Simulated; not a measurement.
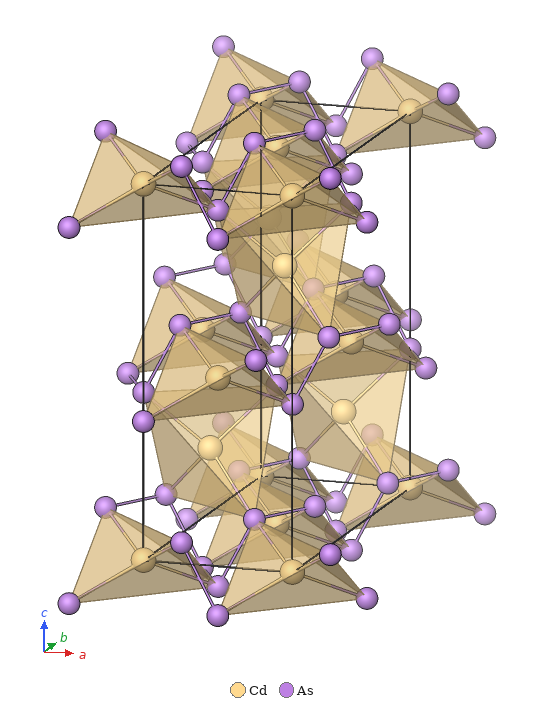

Crystal structure, polyhedral style, seen slightly off an axis. One conventional unit cell is framed, with atoms on its boundary repeated. A few atoms beyond the faces are included.

CdAs$_{2}$, space group F222 (No. 22), a = 4.709 Å, b = 11.145 Å, c = 11.625 Å, α = 90.00°, β = 90.00°, γ = 90.00°. The cell started as a structure listed in the Materials Project. The cell was then strained or its atoms displaced on purpose. It was run through an electronic-structure code as a DFT input.

This one geometry was computed with an electronic-structure code (DFT, plane waves, PAW) at three levels of theory: HSE06, PBE and r2SCAN. It was relaxed with r2SCAN and then strained.

Question: Which level gives the highest pressure at this volume, and what does that say about its equilibrium volume?

Answer: Highest: PBE (1.9 GPa), which points to the largest equilibrium volume. Lowest, with the smallest volume: HSE06 (0.0 GPa) and r2SCAN (0.1 GPa). Levels within 0.5 GPa of each other can't be told apart.

Question: How does the band gap change with the level of theory?

Answer: PBE: a gap of 0.22 eV, indirect; r2SCAN: a gap of 0.61 eV, indirect; HSE06: a gap of 0.91 eV, indirect.

Question: Collect the results in a table.

Answer:
| level | cutoff (eV) | k-mesh of the run's cell | gap (eV) | pressure (GPa) |
| --- | --- | --- | --- | --- |
| HSE06 | 420 | 4×4×4 | 0.91 | 0.0 |
| PBE | 420 | 6×6×6 | 0.22 | 1.9 |
| r2SCAN | 500 | 6×6×6 | 0.61 | 0.1 |

Gaps are taken on the k-mesh, the band path or extra points of each run.

Wall time of the runs with 6 atoms in the input: PBE single point, 14 s; r2SCAN single point, 34 s; HSE06 single point, 3.8 min. They ran on 4 threads of Arm Neoverse V1. Launch command: `dft run input.yaml --threads 4 --pin off --max-ram 4608MiB --backend cpu --events-out ev --progress --plain --runs-dir out`. This isn't a like-for-like benchmark. The hosts were shared with other jobs. The program was a development build.
